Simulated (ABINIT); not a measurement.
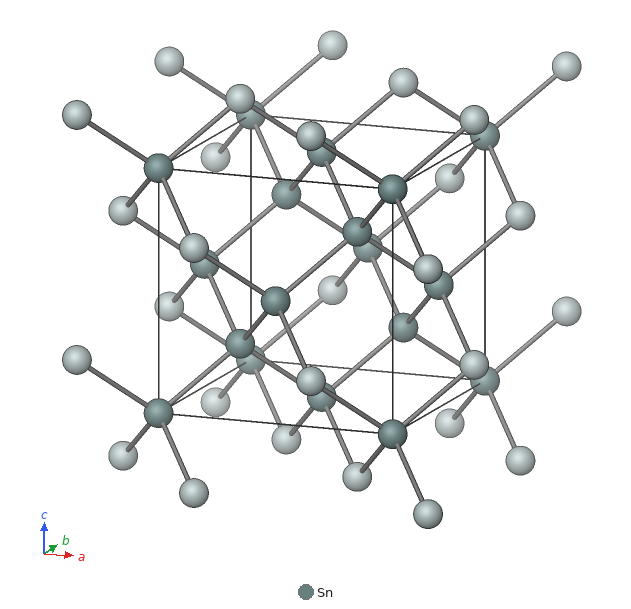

Sn, diamond, space group Fd-3m (No. 227), a = 6.467 Å, b = 6.467 Å, c = 6.467 Å, α = 90.00°, β = 90.00°, γ = 90.00°. Shown here is a ball-and-stick view of the crystal, taken slightly off an axis. The outline marks the conventional unit cell. Bonds that leave the box are completed with the atoms at their other ends, in fainter colours. This one geometry was run with nine functionals. The cell is a structure as deposited in the Crystallography Open Database. This isn't the form of Sn at room conditions, which is tetragonal (white tin).

Alike in all runs: ABINIT 10.8.3 (patched build); potentials JTH PAW PBE v2.0; cutoff 707 eV; k mesh 7 × 7 × 7 on the run's cell of 2 atoms; occupations fermi-dirac, width 0.05 eV; no spin polarisation; no spin-orbit coupling. All runs are metallic.

| level | pressure (GPa) |
| --- | --- |
| BLYP | 6.1 |
| WC | 1.2 |
| LDA | -0.2 |
| SCAN | 1.6 |
| r2SCAN | 2.0 |
| AM05 | 1.5 |
| RPBE | 4.9 |
| PW91 | 3.3 |
| revPBE | ? |

> What does revPBE give?

Pressure 4.5 GPa. That is between PW91 and RPBE in pressure.

> Order the levels by the equilibrium volume that these pressures point to, smallest first.

LDA (-0.2 GPa), WC (1.2 GPa), AM05 (1.5 GPa), SCAN (1.6 GPa), r2SCAN (2.0 GPa), PW91 (3.3 GPa), revPBE (4.5 GPa), RPBE (4.9 GPa), BLYP (6.1 GPa). A higher pressure at one volume points to a larger equilibrium volume, as long as the bulk moduli are alike; rows a few tenths of a GPa apart can't be told apart.

Notes on single rows: SCAN and r2SCAN: totals of a meta-GGA on PAW files have another zero than those of a GGA.

Caveat: semilocal functionals underestimate gaps, so a compound with a small gap can come out metallic; rows whose functional differs from that of their potentials carry a shift in pressure and volume, which can reorder them.

Time and hardware: 9 timed runs behind this (inputs of 2 atoms) took 29 s to 2.2 min of wall time each (median 35 s), on one thread of Arm Neoverse V1. Of these: LDA single point, 29 s; RPBE single point, 33 s; revPBE single point, 34 s; AM05 single point, 37 s; PW91 single point, 38 s; SCAN single point, 2.2 min. Launch command: `abinit run.abi > log 2>&1`. Each time covers all that its run computed. The hosts were shared with other jobs, which can slow a run.
